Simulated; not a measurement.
This input was run:

```
crystal:
  lattice:
    - [3.6611701696, 0.0, 0.0]
    - [-1.8305850848, 3.1706663744, 0.0]
    - [0.0, 0.0, 5.9343330028]
  atoms:
    - { symbol: Hf, position: [0.6666666667, 0.3333333333, 0.9871544736] }
    - { symbol: Se, position: [0.0, 0.0, 0.2625406659] }
    - { symbol: S, position: [0.3333333333, 0.6666666667, 0.7503048605] }
basis:
  ecutwfc: 420
kpoints:
  mp_grid: { grid: [12, 12, 6] }
  band_path:
    path:
      - [[0.0, 0.0, 0.0], [0.5, 0.0, 0.0], [0.33333333, 0.33333333, 0.0], [0.0, 0.0, 0.0], [0.0, 0.0, 0.5], [0.5, 0.0, 0.5], [0.33333333, 0.33333333, 0.5], [0.0, 0.0, 0.5]]
      - [[0.5, 0.0, 0.5], [0.5, 0.0, 0.0]]
      - [[0.33333333, 0.33333333, 0.5], [0.33333333, 0.33333333, 0.0]]
    npoints: 14
hamiltonian:
  xc: lda
scf:
  occupations: { method: gaussian, width: 0.02 }
output:
  forces: true
  stress: true
  eigenvalues: true
  populations: true
  dos: { projected: true, de: 0.02, nscf_kmesh: { grid: [18, 18, 9] } }
  bader: true
```

What Bader charges does it give?

The Bader charges are Hf +1.93 e, Se −0.90 e and S −1.03 e. Summed over the cell, Hf gives up most (1.9 e) and S takes most (1.0 e).

The atoms aren't at rest in this cell (largest force 0.4 eV/Å), so the relaxed material can differ. Spin-orbit coupling is left out, which matters for Hf.

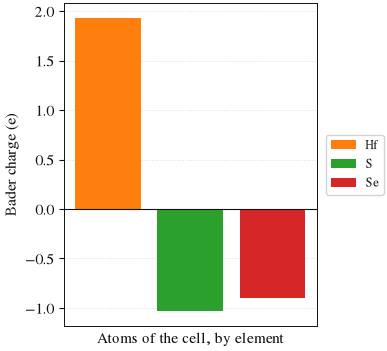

Bader charges of the atoms (positive: electrons lost).

Source: calculation with the program.

Cost: the LDA single point behind this (3 atoms in its input) took 78 s (wall time) on one thread (processor not recorded). The program was a development build.
